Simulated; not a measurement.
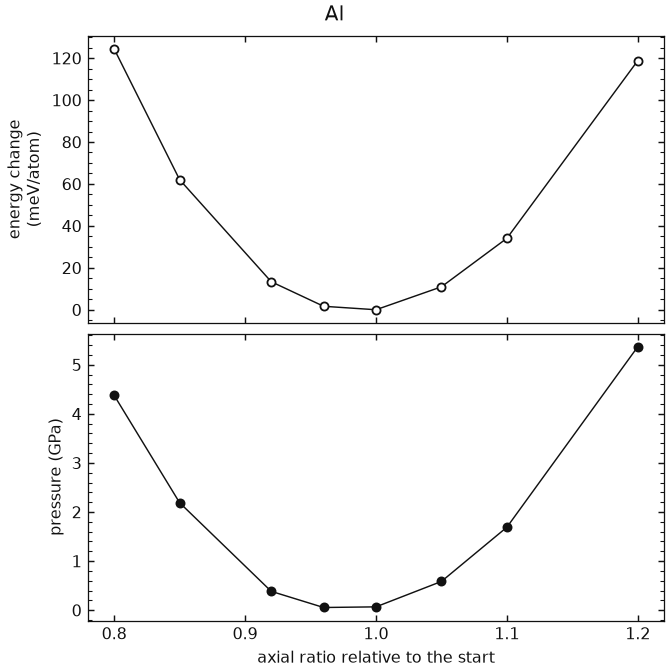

The picture above shows the energy change and pressure against relative axial ratio for Al, space group P6_3/mmc (No. 194).

Structure:
```xyz
2
Lattice="2.8081 0.0000 0.0000 -1.4040 2.4319 0.0000 0.0000 0.0000 4.6891" Properties=species:S:1:pos:R:3 pbc="T T T"
Al    1.4040    0.8106    3.5168
Al    0.0000    1.6212    1.1723
```

How it was computed, with an electronic-structure code: deformation of a crystal at fixed volume, lengths along the axis scaled against those across it, fractional coordinates fixed, by plane-wave density functional theory with PAW datasets, free energies less that of the undisturbed cell, pressure positive in compression; scalar-relativistic. Level: r2SCAN, no spin polarisation.

- wave cutoff: 500 eV
- k mesh: 30×30×14
- occupations: Gaussian
- smearing width: 0.15 eV
- k shift: (0, 0, 0) (mesh steps)
- start: relaxed
- path: axial
- axis direction: (0, 0, 1) (Cartesian unit vector)

Question: Where is the energy change lowest, and are there other minima?

Answer: The lowest computed point is at relative axial ratio 1.00 (0 meV/atom), and no other minimum shows.

Question: What does the pressure do across the range?

Answer: It goes from 4.376 GPa at relative axial ratio 0.80 to 5.368 GPa at 1.20, not monotonically, with a low of 0.054 GPa at 0.96.

Caveats: the atomic fractions, and in a volume scan the shape, are frozen while scaling, which makes layered, chain and framework solids too stiff.

The computed values:

```csv
axial ratio relative to the start,energy change (meV/atom),pressure (GPa)
0.80,124,4.376
0.85,62,2.189
0.92,13,0.383
0.96,2,0.054
1.00,0,0.067
1.05,11,0.585
1.10,34,1.690
1.20,119,5.368
```

Time and hardware: 8 of the runs behind this (r2SCAN single point; inputs of 2 atoms) took 13 to 27 s of wall time each (median 18 s), on one thread of Intel Xeon at 2.7 GHz. Launch command: `dft run input.yaml --threads 1 --pin off --max-ram 2560MiB --backend cpu --events-out ev --progress --plain --runs-dir out`. The hosts were shared with other jobs. The program was a development build.
